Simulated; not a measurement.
**AlFe: density, localisation and related maps**

Input

```
crystal:
  lattice:
    - [2.9102959362, -0.0292479683, -0.0292479683]
    - [-0.0292479683, 2.9102959362, -0.0292479683]
    - [-0.0292479683, -0.0292479683, 2.9102959362]
  atoms:
    - { symbol: Al, position: [0.0, 0.0, 0.0] }
    - { symbol: Fe, position: [0.5, 0.5, 0.5], spin: 0.8 }
magnetization:
  spin_polarized: true
kpoints:
  mp_grid: { grid: [10, 10, 10] }
scf:
  occupations: { method: fermi_dirac, width: 0.025 }
  lower_state_search: "off"
hamiltonian:
  xc: pbe
  pseudopotentials: { kind: paw }
output:
  eigenvalues: false
  eigenstates:
    nscf_kmesh: { grid: [15, 15, 15] }
    top_band: c23
    magnetocrystalline_anisotropy:
      directions:
        - [0.57735027, 0.57735027, 0.57735027]
        - [0.70710678, -0.70710678, 0.0]
        - [0.81649658, -0.40824829, -0.40824829]
  write_density: true
  write_potential: true
  elf: true
  volumetric_format: npy
```

Run with:

```sh
dft run input.yaml --threads 2 --pin off --max-ram 4096MiB --backend cpu --events-out ev --progress --plain --runs-dir out
```

Below, planes, directions and counts refer to the conventional cell (a = 4.16 Å, b = 4.16 Å, c = 4.94 Å, α = 90.00°, β = 90.00°, γ = 120.00°).

Space group R-3m; spin-polarised.

Level of theory: DFT, PBE, PAW with the program's default frozen-core files, scalar-relativistic.

The density is the valence pseudo-density of a PAW calculation; it isn't the true density close to the nuclei.

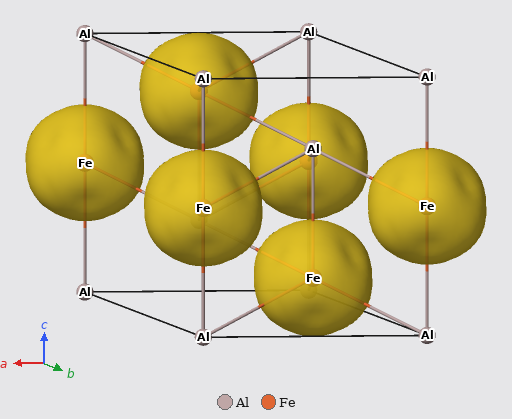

Figure 1. Isosurfaces of the spin density (up minus down) at +0.015 (yellow) and −0.015 e/Å³ (cyan), seen at an oblique angle. Sticks mark near contacts.

Question: Which atoms carry the moments, and with what signs?

Answer: The largest spin moments sit on Fe: +0.8 μB (×3) in one cell of 6 atoms: parallel main moments, as the calculation's own cell holds one site of this kind. The cell of the calculation (2 atoms) carries 0.8 μB of net spin moment. Only one sign reaches the isovalue.

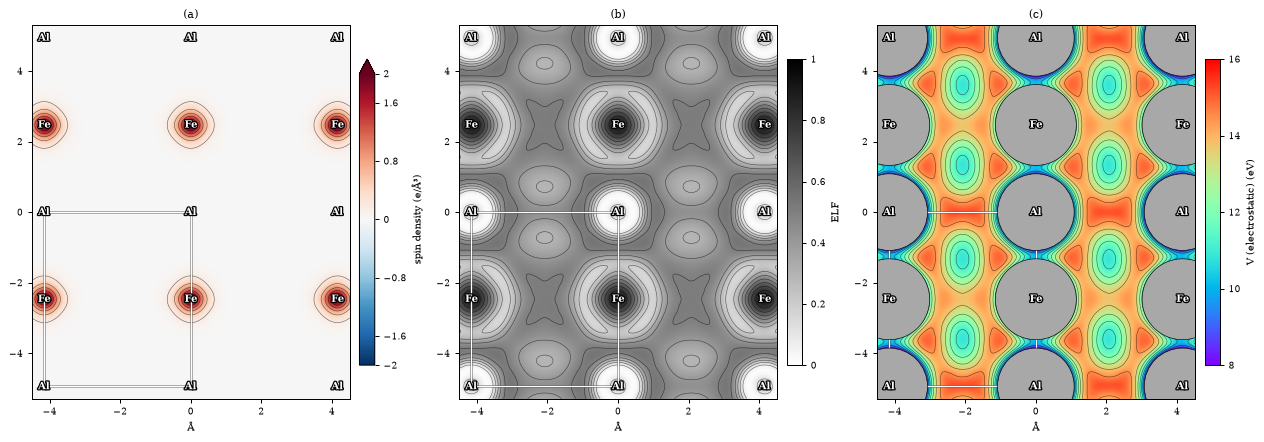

Figure 2. (a) spin density (up minus down); (b) electron localisation function; (c) electrostatic potential energy of an electron on the (010) plane of the conventional cell. Grey discs cover the atomic cores in the potential map.

Question: What do the fields say about this system?

Answer:
- The plane passes through Al and Fe nuclei.
- Al–Fe (2.47 Å): the ELF is about 0.40 at the midpoint.
- The features right at Fe lie inside the PAW spheres, where the map follows smoothed inner orbitals and isn't to be read closely.
- Outside the cores the potential energy rises away from the atoms and is highest about 1.5 Å from the nearest atoms; its zero is arbitrary.

Question: Does the calculation give a band gap?

Answer: It is metallic or semimetallic at this level of theory: no gap opens.

Timing: the run behind this (2 atoms in its input) took 38 s of wall time on 2 threads of Arm Neoverse V1, with a peak memory of 0.63 GiB. The host was shared, so the time is rough. The program was a development build.
